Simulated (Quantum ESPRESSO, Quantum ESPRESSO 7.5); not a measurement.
# Nb(100) under a row of overlayers

Aim: how a monolayer of each of several elements shifts the work function of Nb(100).

Method: plane-wave DFT, PBEsol, GBRV ultrasoft pseudopotentials (geometry by pw.x at PBE, GBRV ultrasoft), in Quantum ESPRESSO 7.5.

**Measured values to reproduce.**

For Nb (clean (100) face), “Anisotropic work function of elemental crystals” (2019, arxiv:1902.07811) quotes earlier work: work function (clean (100) face) 3.97 eV.

## (1) Starting point

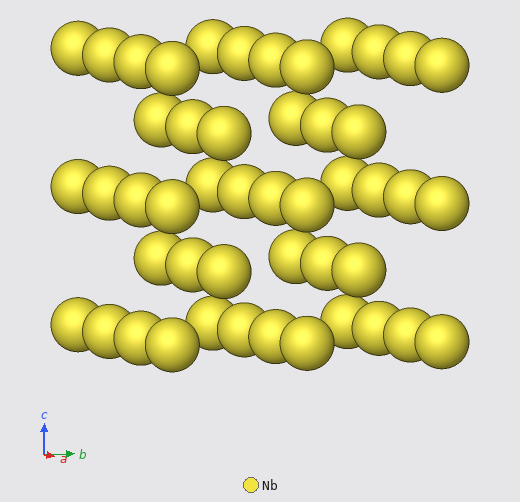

The cell as given, from the side, with the c axis up (niobium yellow). 3×2×1 cells are drawn. Some periodic images of atoms are drawn too.

The cell holds 5 atoms: 5 Nb. Cell: a = 3.300 Å, b = 3.300 Å, c = 22.600 Å, α = 90.0°, β = 90.0°, γ = 90.0°. It derives from Nb. Vacuum lies along c.

This is the clean slab. Each overlayer is one atom a surface cell, set on the hollow site and held there by symmetry.

## (2) Relaxation with pw.x, clean face, with nosym = False

A first try, with the settings that serve most slabs.

Contents of clean.relax.try.in:

```
&control
  prefix = 'clean.relax'
  outdir = './out'
  pseudo_dir = './pseudo'
  nstep = 40
  forc_conv_thr = 0.001
  calculation = 'relax'
/
&system
  ibrav = 0
  nat = 5
  ntyp = 1
  ecutwfc = 40
  ecutrho = 200
  occupations = 'smearing'
  smearing = 'mv'
  degauss = 0.02
/
&electrons
  conv_thr = 1e-07
  mixing_beta = 0.4
  electron_maxstep = 120
  mixing_mode = 'local-TF'
/
&ions
/
ATOMIC_SPECIES
  Nb  92.9064  nb_pbe_v1.uspp.F.UPF
CELL_PARAMETERS angstrom
  3.30000000000000 0.00000000000000 0.00000000000000
  0.00000000000000 3.30000000000000 0.00000000000000
  0.00000000000000 0.00000000000000 22.60000000000000
ATOMIC_POSITIONS crystal
  Nb  0.000000000000 0.000000000000 0.353982300885 0 0 0
  Nb  0.500000000000 0.500000000000 0.426991150442 0 0 0
  Nb  0.000000000000 0.000000000000 0.500000000000 0 0 0
  Nb  0.500000000000 0.500000000000 0.573008849558
  Nb  0.000000000000 0.000000000000 0.646017699115
K_POINTS automatic
  8 8 1 0 0 0
```

On the command line:

```bash
OMP_NUM_THREADS=1 mpirun -n 4 pw.x -nk 4 -in clean.relax.try.in > clean.relax.try.out
```

What it wrote:

```text
Program PWSCF v.7.5 starts
[citation notice left out]

     Parallel version (MPI & OpenMP), running on       4 processor cores
     Number of MPI processes:                 4
     Threads/MPI process:                     1

     MPI processes distributed on     1 nodes
[...]
Current dimensions of program PWSCF are:
     Max number of different atomic species (ntypx) = 10
     Max number of k-points (npk) =  40000
     Max angular momentum in pseudopotentials (lmaxx) =  4
     Message from routine setup:
     using ibrav=0 with symmetry is DISCOURAGED, use correct ibrav instead

     K-points division:     npool     =       4
     Subspace diagonalization in iterative solution of the eigenvalue problem:
     a serial algorithm will be used

     G-vector sticks info
     --------------------
     sticks:   dense  smooth     PW     G-vecs:    dense   smooth      PW
     Sum         621     497    145                79157    56843    9671

     Using Slab Decomposition

     bravais-lattice index     =            0
     lattice parameter (alat)  =       6.2361  a.u.
     unit-cell volume          =    1660.8596 (a.u.)^3
     number of atoms/cell      =            5
     number of atomic types    =            1
     number of electrons       =        65.00
     number of Kohn-Sham states=           40
     kinetic-energy cutoff     =      40.0000  Ry
     charge density cutoff     =     200.0000  Ry
     scf convergence threshold =      1.0E-07
     mixing beta               =       0.4000
     number of iterations used =            8  local-TF  mixing
     energy convergence thresh.=      1.0E-04
     force convergence thresh. =      1.0E-03
     Exchange-correlation= SLA  PW   PBE  PBE
                           (   1   4   3   4   0   0   0)
     nstep                     =           40

[...]
PseudoPot. # 1 for Nb read from file:
     ./pseudo/nb_pbe_v1.uspp.F.UPF
     Pseudo is Ultrasoft + core correction, Zval = 13.0
     Generated by new atomic code, or converted to UPF format
     Using radial grid of  887 points,  6 beta functions with:
                l(1) =   0
                l(2) =   0
                l(3) =   1
                l(4) =   1
                l(5) =   2
                l(6) =   2
     Q(r) pseudized with  6 coefficients,  rinner =    1.000   1.000   1.000
                                                       1.000   1.000

     atomic species   valence    mass     pseudopotential
     Nb               13.00    92.90640     Nb( 1.00)

     16 Sym. Ops., with inversion, found

   Cartesian axes

     site n.     atom                  positions (alat units)
         1        Nb     tau(   1) = (   0.0000000   0.0000000   2.4242424  )
[...]
negative rho (up, down):  2.173E-04 0.000E+00

[...]
total energy              =    -589.19634404 Ry
     estimated scf accuracy    <       2.24185683 Ry

[...]
iteration # 32     ecut=    40.00 Ry     beta= 0.40
[...]
negative rho (up, down):  4.041E-03 0.000E+00

[...]
total energy              =    -589.40844604 Ry
     estimated scf accuracy    <       0.00000021 Ry

     iteration # 33     ecut=    40.00 Ry     beta= 0.40
[...]
negative rho (up, down):  4.044E-03 0.000E+00

[...]
End of self-consistent calculation

          k = 0.0000 0.0000 0.0000 (  7077 PWs)   bands (ev):

   -50.6079 -50.6068 -50.0072 -49.8769 -49.7085 -26.7653 -26.7542 -26.5988
   -26.5988 -26.5830 -26.5830 -26.2690 -26.1032 -26.1032 -26.0146 -25.7906
   -25.7906 -25.5875 -25.4821 -25.4821  -1.0962   0.1193   0.8705   1.0171
     1.4474   1.7083   1.7997   3.1090   4.4855   4.5450   4.6253   4.6253
     4.7110   4.7110   4.8960   4.9485   5.3672   5.3672   5.5584   6.7096

[...]
the Fermi energy is     4.4435 ev

!    total energy              =    -589.40844601 Ry
     estimated scf accuracy    <       0.00000004 Ry
     smearing contrib. (-TS)   =      -0.00095939 Ry
     internal energy E=F+TS    =    -589.40748662 Ry

     The total energy is F=E-TS. E is the sum of the following terms:
     one-electron contribution =   -4033.86022981 Ry
     hartree contribution      =    2018.59574145 Ry
     xc contribution           =     -91.74479162 Ry
     ewald contribution        =    1517.60179336 Ry

     convergence has been achieved in  33 iterations

     negative rho (up, down):  4.044E-03 0.000E+00

     Forces acting on atoms (cartesian axes, Ry/au):

     atom    1 type  1   force =     0.00000000    0.00000000    0.04601437
     atom    2 type  1   force =     0.00000000    0.00000000   -0.04763749
     atom    3 type  1   force =     0.00000000    0.00000000    0.00000000
     atom    4 type  1   force =     0.00000000    0.00000000    0.04763749
     atom    5 type  1   force =     0.00000000    0.00000000   -0.04601437

     Total force =     0.066232     Total SCF correction =     0.000793

     BFGS Geometry Optimization
     Energy error            =      4.2E-03 Ry
     Gradient error          =      4.8E-02 Ry/Bohr

     number of scf cycles    =   1
     number of bfgs steps    =   0

     energy             new  =    -589.4084460057 Ry

     new trust radius        =       0.0476374906 bohr
     new conv_thr            =       0.0000001000 Ry

ATOMIC_POSITIONS (crystal)
Nb               0.0000000000        0.0000000000        0.3539823009    0   0   0
Nb               0.5000000000        0.5000000000        0.4269911504    0   0   0
Nb               0.0000000000        0.0000000000        0.5000000000    0   0   0
Nb               0.5000000000        0.5000000000        0.5741242776
Nb               0.0000000000        0.0000000000        0.6449402762

 %%%%%%%%%%%%%%%%%%%%%%%%%%%%%%%%%%%%%%%%%%%%%%%%%%%%%%%%%%%%%%%%%%%%%%%%%%%%%%
     Error in routine checkallsym (1):
     some of the original symmetry operations not satisfied
 %%%%%%%%%%%%%%%%%%%%%%%%%%%%%%%%%%%%%%%%%%%%%%%%%%%%%%%%%%%%%%%%%%%%%%%%%%%%%%

     stopping ...
[the rest left out]
```

Run time: 67 s. Hardware: 4 MPI ranks of Arm Neoverse V1, shared host; peak memory 0.51 GiB.

This try failed: “checkallsym (1): some of the original symmetry operations not satisfied”.

The message: “checkallsym (1): some of the original symmetry operations not satisfied”. The slab starts symmetric, and holding atoms on one side alone breaks that symmetry at the first step; without symmetry the check falls away, at the price of more k points.

## (3) Relaxation with pw.x, clean face

The run is repeated without symmetry.

The upper layers and the overlayer are relaxed in a plain periodic cell; the small field of the images is left in for this step. Atoms flagged 0 0 0 are held.

clean.relax.in is the input of step 2 with these lines changed:

```diff
@@ -17,2 +17,3 @@
   degauss = 0.02
+  nosym = .true.
 /
```

On the command line:

```bash
OMP_NUM_THREADS=1 mpirun -n 4 pw.x -nk 4 -in clean.relax.in > clean.relax.out
```

What it wrote:

```text
[banner, memory and clock lines left out]
Program PWSCF v.7.5 starts
[citation notice left out]

[...]
bravais-lattice index     =            0
     lattice parameter (alat)  =       6.2361  a.u.
     unit-cell volume          =    1660.8596 (a.u.)^3
     number of atoms/cell      =            5
     number of atomic types    =            1
     number of electrons       =        65.00
     number of Kohn-Sham states=           40
     kinetic-energy cutoff     =      40.0000  Ry
     charge density cutoff     =     200.0000  Ry
     scf convergence threshold =      1.0E-07
     mixing beta               =       0.4000
     number of iterations used =            8  local-TF  mixing
     energy convergence thresh.=      1.0E-04
     force convergence thresh. =      1.0E-03
     Exchange-correlation= SLA  PW   PBE  PBE
                           (   1   4   3   4   0   0   0)
     nstep                     =           40

[...]
PseudoPot. # 1 for Nb read from file:
     ./pseudo/nb_pbe_v1.uspp.F.UPF
     Pseudo is Ultrasoft + core correction, Zval = 13.0
     Generated by new atomic code, or converted to UPF format
     Using radial grid of  887 points,  6 beta functions with:
                l(1) =   0
                l(2) =   0
                l(3) =   1
                l(4) =   1
                l(5) =   2
                l(6) =   2
     Q(r) pseudized with  6 coefficients,  rinner =    1.000   1.000   1.000
                                                       1.000   1.000

     atomic species   valence    mass     pseudopotential
     Nb               13.00    92.90640     Nb( 1.00)

     No symmetry found

[...]
number of k points=    34  Marzari-Vanderbilt smearing, width (Ry)=  0.0200
[...]
Dense  grid:    79157 G-vectors     FFT dimensions: (  30,  30, 200)

     Smooth grid:    56843 G-vectors     FFT dimensions: (  25,  25, 180)

     Initial potential from superposition of free atoms

     starting charge      64.9863, renormalised to      65.0000

     negative rho (up, down):  4.090E-03 0.000E+00
     Starting wfcs are   65 randomized atomic wfcs

     per-process dynamical memory:    84.9 Mb

     Self-consistent Calculation

     iteration #  1     ecut=    40.00 Ry     beta= 0.40
     Davidson diagonalization with overlap
     ethr =  1.00E-02,  avg # of iterations =  2.0

     negative rho (up, down):  1.467E-03 0.000E+00

     total energy              =    -589.51424774 Ry
     estimated scf accuracy    <       5.43096869 Ry

     iteration #  2     ecut=    40.00 Ry     beta= 0.40
[...]
negative rho (up, down):  2.172E-04 0.000E+00

[...]
total energy              =    -589.19454526 Ry
     estimated scf accuracy    <       2.24823908 Ry

     iteration #  3     ecut=    40.00 Ry     beta= 0.40
[...]
negative rho (up, down):  1.367E-03 0.000E+00

[...]
total energy              =    -588.96099928 Ry
     estimated scf accuracy    <       2.25189163 Ry

     iteration #  4     ecut=    40.00 Ry     beta= 0.40
[...]
negative rho (up, down):  1.210E-04 0.000E+00

[...]
total energy              =    -589.65902439 Ry
     estimated scf accuracy    <       8.15590932 Ry

     iteration #  5     ecut=    40.00 Ry     beta= 0.40
[...]
negative rho (up, down):  1.270E-04 0.000E+00

[...]
total energy              =    -589.69111423 Ry
     estimated scf accuracy    <       5.83841489 Ry

     iteration #  6     ecut=    40.00 Ry     beta= 0.40
[...]
negative rho (up, down):  1.319E-04 0.000E+00

[...]
total energy              =    -589.69040870 Ry
     estimated scf accuracy    <       5.68114738 Ry

[...]
iteration # 34     ecut=    40.00 Ry     beta= 0.40
[...]
negative rho (up, down):  4.036E-03 0.000E+00

[...]
total energy              =    -589.40844602 Ry
     estimated scf accuracy    <       0.00000022 Ry

     iteration # 35     ecut=    40.00 Ry     beta= 0.40
[...]
negative rho (up, down):  4.025E-03 0.000E+00

[...]
total energy              =    -589.40844601 Ry
     estimated scf accuracy    <       0.00000013 Ry

     iteration # 36     ecut=    40.00 Ry     beta= 0.40
[...]
negative rho (up, down):  4.047E-03 0.000E+00

[...]
total energy              =    -589.40844602 Ry
     estimated scf accuracy    <       0.00000040 Ry

     iteration # 37     ecut=    40.00 Ry     beta= 0.40
[...]
negative rho (up, down):  4.044E-03 0.000E+00

[...]
End of self-consistent calculation

          k = 0.0000 0.0000 0.0000 (  7077 PWs)   bands (ev):

   -50.6074 -50.6063 -50.0071 -49.8770 -49.7084 -26.7649 -26.7538 -26.5984
   -26.5984 -26.5826 -26.5826 -26.2689 -26.1031 -26.1031 -26.0146 -25.7906
   -25.7906 -25.5875 -25.4820 -25.4820  -1.0960   0.1195   0.8707   1.0172
     1.4476   1.7086   1.7999   3.1093   4.4856   4.5451   4.6254   4.6254
     4.7112   4.7112   4.8961   4.9487   5.3675   5.3675   5.5586   6.6812

          k = 0.0000 0.1250 0.0000 (  7079 PWs)   bands (ev):

   -50.6024 -50.6016 -49.9951 -49.8762 -49.7175 -26.7787 -26.7610 -26.6482
   -26.6389 -26.5827 -26.5702 -26.2464 -26.2015 -26.0858 -25.9380 -25.8385
   -25.7969 -25.5496 -25.5078 -25.5076  -0.7975   0.3413   1.0629   1.2462
     1.5145   1.7145   2.0888   3.1530   4.1372   4.2109   4.3400   4.4317
     4.4885   4.8670   4.9958   4.9991   5.1377   6.0248   6.0484   6.0931

[...]
the Fermi energy is     4.4437 ev

!    total energy              =    -589.40844600 Ry
     estimated scf accuracy    <       0.00000005 Ry
     smearing contrib. (-TS)   =      -0.00095836 Ry
     internal energy E=F+TS    =    -589.40748764 Ry

     The total energy is F=E-TS. E is the sum of the following terms:
     one-electron contribution =   -4033.87244224 Ry
     hartree contribution      =    2018.60791268 Ry
     xc contribution           =     -91.74475145 Ry
     ewald contribution        =    1517.60179336 Ry

     convergence has been achieved in  37 iterations

     negative rho (up, down):  4.044E-03 0.000E+00

     Forces acting on atoms (cartesian axes, Ry/au):

     atom    1 type  1   force =    -0.00000005   -0.00000004    0.04604973
     atom    2 type  1   force =     0.00000006    0.00000003   -0.04757345
     atom    3 type  1   force =     0.00000001   -0.00000003    0.00000063
     atom    4 type  1   force =    -0.00000002    0.00000003    0.04757357
     atom    5 type  1   force =     0.00000000    0.00000001   -0.04605048

     Total force =     0.066211     Total SCF correction =     0.000618

     BFGS Geometry Optimization
     Energy error            =      4.2E-03 Ry
     Gradient error          =      4.8E-02 Ry/Bohr

     number of scf cycles    =   1
     number of bfgs steps    =   0

     energy             new  =    -589.4084459990 Ry

     new trust radius        =       0.0475735667 bohr
     new conv_thr            =       0.0000001000 Ry

ATOMIC_POSITIONS (crystal)
Nb               0.0000000000        0.0000000000        0.3539823009    0   0   0
Nb               0.5000000000        0.5000000000        0.4269911504    0   0   0
Nb               0.0000000000        0.0000000000        0.5000000000    0   0   0
Nb               0.4999999966        0.5000000045        0.5741227809
Nb               0.0000000008        0.0000000019        0.6449394308

[...]
NEW-OLD atomic charge density approx. for the potential

     negative rho (up, down):  4.011E-03 0.000E+00

     per-process dynamical memory:    92.0 Mb

[...]
!    total energy              =    -589.41236034 Ry
[...]
Total force =     0.051937     Total SCF correction =     0.000208
[...]
number of bfgs steps    =   1
[...]
energy             new  =    -589.4123603430 Ry
[...]
new trust radius        =       0.0523309234 bohr
[...]
!    total energy              =    -589.41546580 Ry
[...]
Total force =     0.036120     Total SCF correction =     0.000309
[...]
number of bfgs steps    =   2
[...]
energy             new  =    -589.4154657991 Ry
[...]
new trust radius        =       0.0784963851 bohr
[...]
!    total energy              =    -589.41853562 Ry
[...]
Total force =     0.008936     Total SCF correction =     0.000021
[...]
number of bfgs steps    =   6
[...]
energy             new  =    -589.4185356156 Ry
[...]
new trust radius        =       0.0163468016 bohr
[...]
Self-consistent Calculation

     iteration #  1     ecut=    40.00 Ry     beta= 0.40
     Davidson diagonalization with overlap
     ethr =  1.00E-06,  avg # of iterations =  5.1

     negative rho (up, down):  4.096E-03 0.000E+00

     total energy              =    -589.41868827 Ry
     estimated scf accuracy    <       0.00084233 Ry

[...]
iteration # 10     ecut=    40.00 Ry     beta= 0.40
[...]
negative rho (up, down):  4.118E-03 0.000E+00

[...]
End of self-consistent calculation

          k = 0.0000 0.0000 0.0000 (  7077 PWs)   bands (ev):

   -50.5792 -50.3928 -50.0001 -49.7858 -49.
```

Elapsed: 11 min, on 4 MPI ranks; peak memory 0.72 GiB.

Relaxation path:

| step | energy less that of the first step (eV) | largest force (eV/Å) |
| --- | --- | --- |
| 1 | 0.0000 | 1.2232 |
| 2 | -0.0533 | 0.9904 |
| 3 | -0.0955 | 0.7559 |
| 4 | -0.1286 | 0.3776 |
| 5 | -0.1341 | 0.2379 |
| 6 | -0.1356 | 0.2290 |
| 7 | -0.1373 | 0.2088 |
| 8 | -0.1396 | 0.1687 |
| 9 | -0.1422 | 0.1062 |
| 10 | -0.1439 | 0.0102 |
| 11 | -0.1439 | 0.0006 |

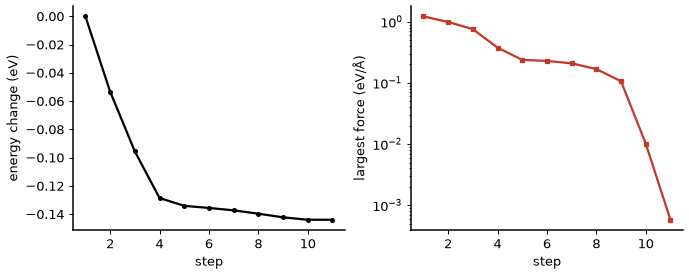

Energy and largest force along the relaxation.

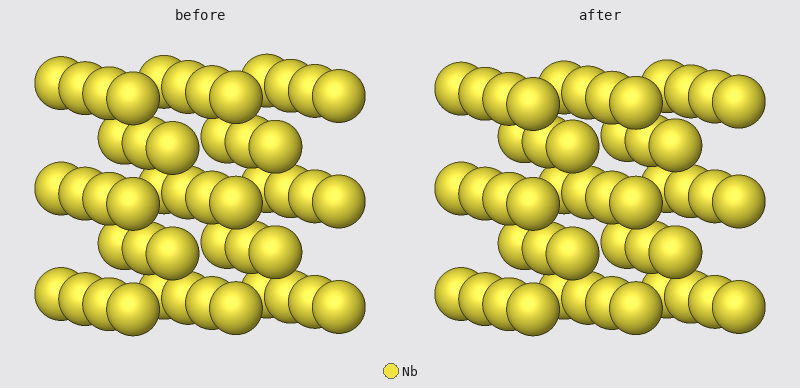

Before and after, at one scale.

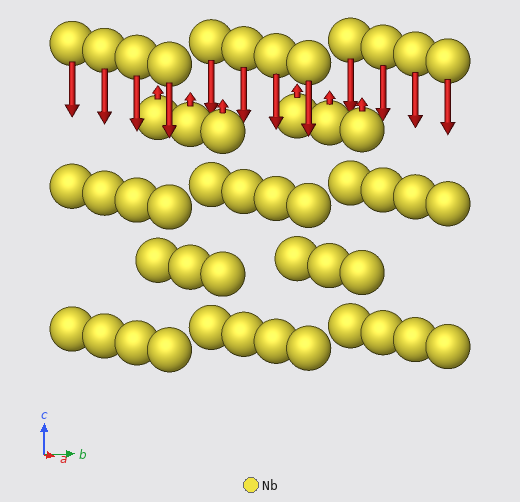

Displacements in the relaxation, exaggerated; the longest in the cell stands for 0.18 Å. 3×2×1 cells are drawn. Some periodic images of atoms are drawn too.

The atoms that moved most (Å):

| atom | dx | dy | dz | length |
| --- | --- | --- | --- | --- |
| Nb5 | 0.000 | 0.000 | -0.175 | 0.175 |
| Nb4 | 0.000 | 0.000 | 0.045 | 0.045 |

The relaxation lowers the energy by 29 meV an atom. On the free atoms the largest force ends at 0.001 eV/Å.

Numbers from this step:

```
free energy  : -8019.4544 eV
Fermi energy : 4.446 eV
```

(Continued in part 2 of 8.)

[Logs are printed without paths, hosts, clocks, repeated set-up lines and the standing remarks that a program may print on its own settings, such as how far it seeks lower states.]

[Hosts, paths, dates, database ids (printed as entryN), source tags and the programs' standing remarks are cut or masked in the printed files.]

[Maps of the electrostatic potential energy from the unnamed code leave out the sawtooth potential of an applied field or a dipole correction, so their vacuum need not be flat; planar profiles and work functions include it.]
